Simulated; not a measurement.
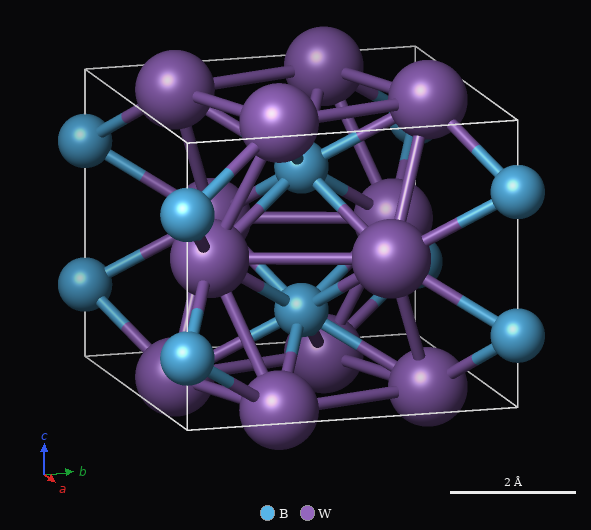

The figure gives a ball-and-stick picture of the atoms, viewed slightly off an axis. Thin lines show the conventional unit cell, with boundary atoms drawn in all their periodic places. Cell: a = 5.568 Å, b = 5.568 Å, c = 4.744 Å, α = 90.00°, β = 90.00°, γ = 90.00°.

- It has the composition BW$_{2}$.
- It belongs to space group I4/mcm (No. 140) and has a body-centred tetragonal lattice.
- It has 12 atoms to the cell (4 B, 8 W).
- Neighbours within bonding distance: B 8 and W 11. Some metal-metal contacts may not be counted.

The model was built from a structure as deposited in the Crystallography Open Database. The atoms were relaxed in a fixed cell with DFT PBE, scalar-relativistic, plane waves, PAW.

At this level of theory the cell isn't at rest (compressed, at 5 GPa), so its distances can differ from those at equilibrium, the more so the softer the solid.

Time and hardware: the PBE relaxation behind this (6 atoms in its input) took 12 s on 2 threads of Intel Xeon 6975P-C (Granite Rapids), with a peak memory of 0.56 GiB. The host was shared, and the program was a development build.
